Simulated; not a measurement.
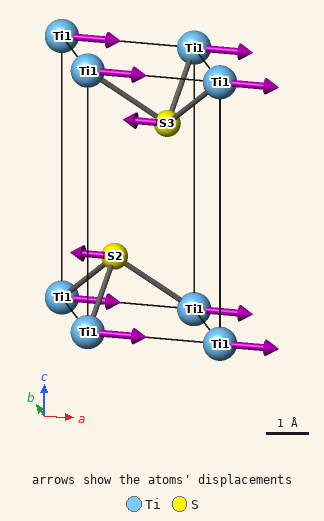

The lowest optical mode of solid TiS₂, space group P-3m1 (No. 164), at the zone centre. Displacements are drawn as purple arrows; their common scale and sign are arbitrary. A ball-and-stick model of the cell of the calculation, seen slightly off an axis.

Theory: DFT PBE, scalar-relativistic, plane waves, PAW.

Input
```yaml
crystal:
  lattice:
    - [3.4098465999, 2.9e-09, 0.0]
    - [-1.7049233025, 2.953013777, 0.0]
    - [0.0, 0.0, 6.5740836436]
  atoms:
    - { symbol: Ti, position: [0.0, 0.0, 0.0] }
    - { symbol: S, position: [0.3333333333, 0.6666666667, 0.2165772136] }
    - { symbol: S, position: [0.6666666667, 0.3333333333, 0.7834227864] }
basis:
  ecutwfc: 420
kpoints:
  mp_grid: { grid: [18, 18, 8] }
hamiltonian:
  xc: pbe
scf:
  occupations: { method: fermi_dirac, width: 0.15 }
output:
  eigenvalues: true
phonons:
  method: dfpt
  eigenvectors: true
  qmesh: [3, 3, 1]
  temperatures: { t_max: 1000, t_step: 100 }
  qpath:
    path:
      - [[0.0, 0.0, 0.0], [0.5, 0.0, 0.0], [0.33333333, 0.33333333, 0.0], [0.0, 0.0, 0.0], [0.0, 0.0, 0.5], [0.5, 0.0, 0.5], [0.33333333, 0.33333333, 0.5], [0.0, 0.0, 0.5]]
      - [[0.5, 0.0, 0.5], [0.5, 0.0, 0.0]]
      - [[0.33333333, 0.33333333, 0.5], [0.33333333, 0.33333333, 0.0]]
    npoints: 8
```

Run as
```bash
dft run input.yaml --threads 1 --pin off --max-ram 2560MiB --backend cpu --events-out ev --progress --plain --runs-dir out
```

The frequencies depend somewhat on the k-mesh and the smearing.

> Is this crystal at a minimum with respect to the drawn distortion?

Yes: this softest mode has a real frequency, and so have all others here. That speaks for this wave vector alone: the rest of the zone isn't judged here. This is the E_u mode (doubly degenerate; one member of the set is drawn) at 141 cm⁻¹, the lowest optical level, infrared-active by symmetry. The Ti sublattice moves against the S sublattice, along a; the kinetic energy is shared as Ti 57 %, S 43 %. In this calculation the crystal has no gap, so free carriers would screen its infrared response.

Limits of the set-up: without a dispersion correction the spacing of layers or molecules that only dispersion holds together is unreliable.

The PBE phonon run behind this took 36 min of wall time on one thread of Intel Xeon 6975P-C (Granite Rapids), with a peak memory of 2.5 GiB. The host was shared, and the program was a development build.
